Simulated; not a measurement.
System: InGaP₂ (space group R3m).

Method: plane-wave DFT, no spin polarisation; energies at scaled volumes of the given cell, shape and fractions fixed, counted from the fit's minimum, third-order Birch-Murnaghan fit. All runs: no spin polarisation.

```json
{"setting": "k mesh", "value": "8×8×8"}
{"setting": "occupations", "value": "Fermi–Dirac"}
{"setting": "smearing width", "value": "0.05 eV"}
{"setting": "potentials", "value": "built-in PAW"}
```

Settings that differ: r2SCAN: density cutoff 2000 eV, wave cutoff 500 eV; PBEsol: density cutoff 1680 eV, wave cutoff 420 eV.

Describe the result: the pressure against volume, with one curve for each functional. The cases: r2SCAN; PBEsol.

The fitted equilibrium volumes, smallest first, are PBEsol 22.729, r2SCAN 22.986 Å³/atom. The fitted bulk moduli, smallest first, are PBEsol 74.6, r2SCAN 76.5 GPa. For r2SCAN, the pressure falls from 2.89 GPa at volume 22.20 Å³/atom to −5.37 GPa at 25.03 Å³/atom, and changes sign near 22.99 Å³/atom. For PBEsol, the pressure falls from 1.86 GPa at volume 22.20 Å³/atom to −5.74 GPa at 25.03 Å³/atom, and changes sign near 22.73 Å³/atom.

r2SCAN:
```csv
volume (Å³/atom),pressure (GPa)
22.20,2.89
22.67,1.09
23.14,-0.51
23.62,-1.94
24.09,-3.22
24.56,-4.36
25.03,-5.37
```

PBEsol:
```csv
volume (Å³/atom),pressure (GPa)
22.20,1.86
22.67,0.19
23.14,-1.29
23.62,-2.61
24.09,-3.78
24.56,-4.82
25.03,-5.74
```

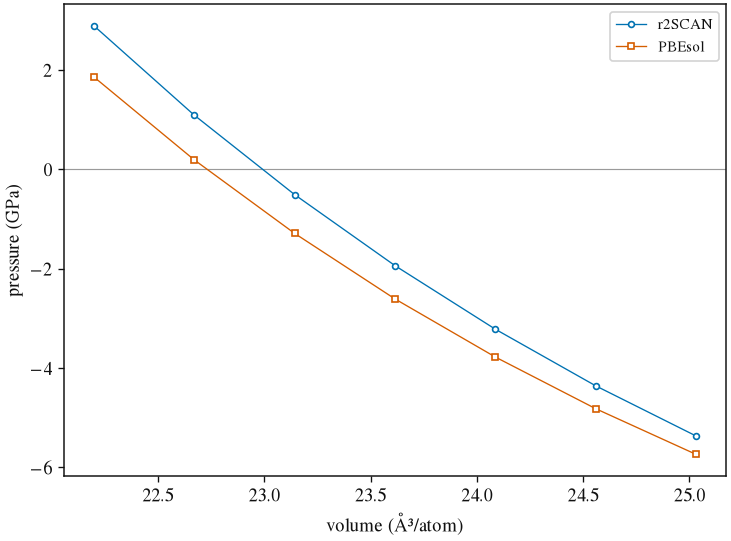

Limits of the calculation: shape and atomic fractions are frozen while scaling, which makes layered, chain and framework solids too stiff.

Wall time of the runs with 4 atoms in the input: r2SCAN single point (7 runs), 12 to 15 s each on 2 threads; PBEsol single point (7 runs), 12 to 19 s each on one thread; r2SCAN equation of state, 94 s on 2 threads; PBEsol equation of state, 1.7 min on one thread. They ran on AMD EPYC 7R13 (Zen 3) or Intel Xeon at 2.3 GHz. The times give a sense of scale, and aren't a controlled comparison. The hosts were shared, so the times are rough. The program was a development build.
